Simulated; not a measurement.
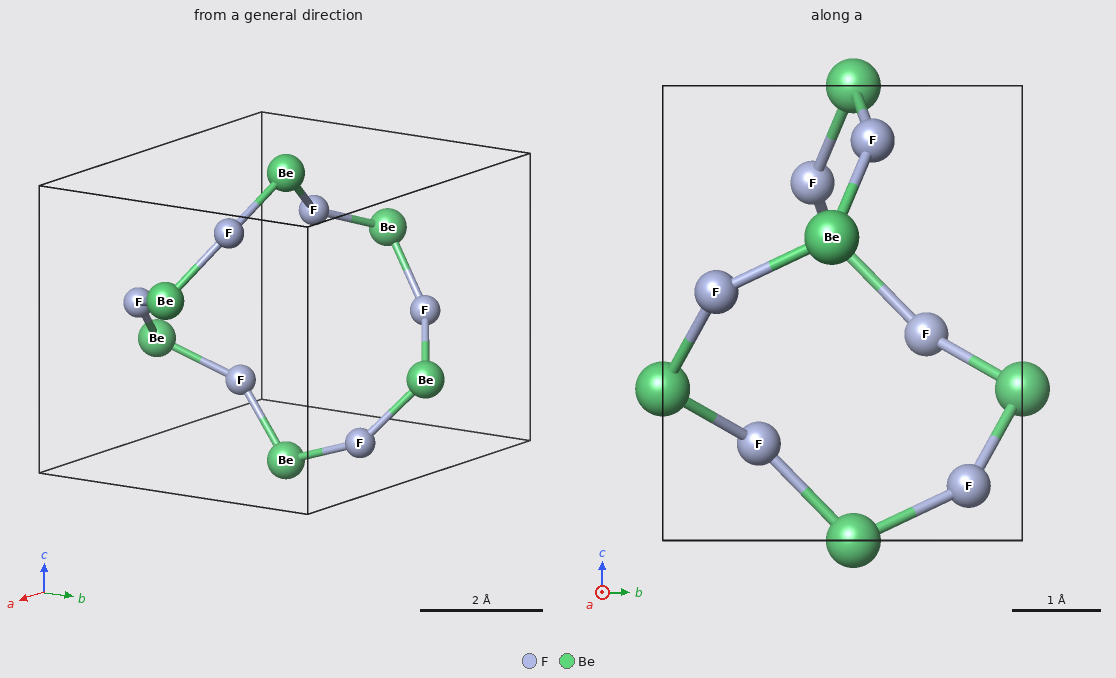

Crystal structure, ball-and-stick style, seen from a general direction and along the a axis. The conventional unit cell is drawn as a box.

> Which compound is drawn?

BeF2. The cell holds 3 Be, 6 F, counting shared atoms by their share.

> Give the crystal system and centring.

Primitive hexagonal lattice; the crystal system is trigonal.

> What is the Hermann-Mauguin symbol of the space group?

P3_121 (No. 152), with F on 6c and Be on 3a.

> How many neighbours does F have, and of what kind?

Each F has two Be in a bent arrangement at about 1.5 Å.

> How do the bonded atoms link up through the crystal?

The bonds build a three-dimensional framework.

Starting structure: a measured structure from the Crystallography Open Database. Earlier steps of the study may have refined or changed the cell and positions. It went into a calculation with the program.

The run behind this (9 atoms in its input) took 2.2 s on 2 threads of Arm Neoverse V1, with a peak memory of 0.31 GiB. The host was shared, and the program was a development build.
